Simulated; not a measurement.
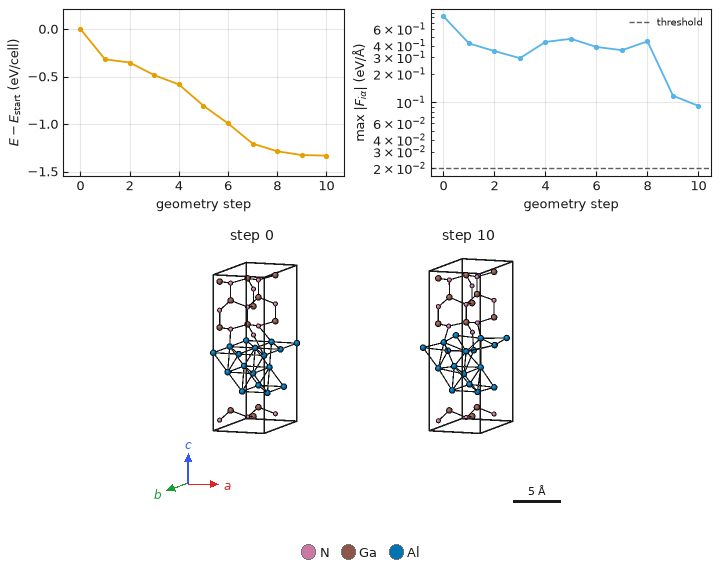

First and last geometry of a relaxation of an interface cell of composition AlGaN, with the history of the run. Style: ball-and-stick. Shown: the cell of the calculation (origin shifted), from a free direction.

Case: film shifted by (0.5, 0.5) in the plane.

Method: DFT PBE, scalar-relativistic, plane waves, PAW. Settings: plane-wave cutoff 420 eV; k-point mesh 9 × 9 × 2; occupations gaussian; smearing width 0.1 eV; no spin polarisation; cell relaxed at fixed a, b, gamma, alpha, beta; force threshold 0.02 eV/Å; at most 70 steps.

Q: Did the run converge, and what did it change?

A: The run was cut off at its time limit before it had confirmed the relaxation, so the last structure need not be the relaxed one. The largest move relative to the cell is that of an Al atom, 0.85 Å along [−3 0 −1]. Largest moves by element: Al 0.85 Å, N 0.35 Å, Ga 0.34 Å. Cell: a = b unchanged at 5.574 Å, c 17.767 → 18.193 Å (+2.4 %). Volume +2.4 %. Near-neighbour distances that change, for instance: Al–N 2.522 → 1.968 Å, Al–N 2.491 → 1.967 Å, Al–Al 2.787 → 3.243 Å, Al–Al 2.870 → 3.164 Å. Bond angles that change, for instance: Al–Al–Al 180.0° → 156.2°, Al–Al–Al 120.0° → 143.6°, Al–Al–Al 180.0° → 156.7°. The energy falls by 1.332 eV per cell of the calculation in 10 geometry steps. Largest force component: 0.82 eV/Å at the start, 0.092 eV/Å at the end. Pressure: 1.60 GPa at the start and 0.49 GPa at the end. Cost: 54 min on 8 threads of Intel(R) Xeon(R) Processor @ 2.50GHz (Skylake/Cascade Lake) (shared host), peak memory 6.3 GiB.
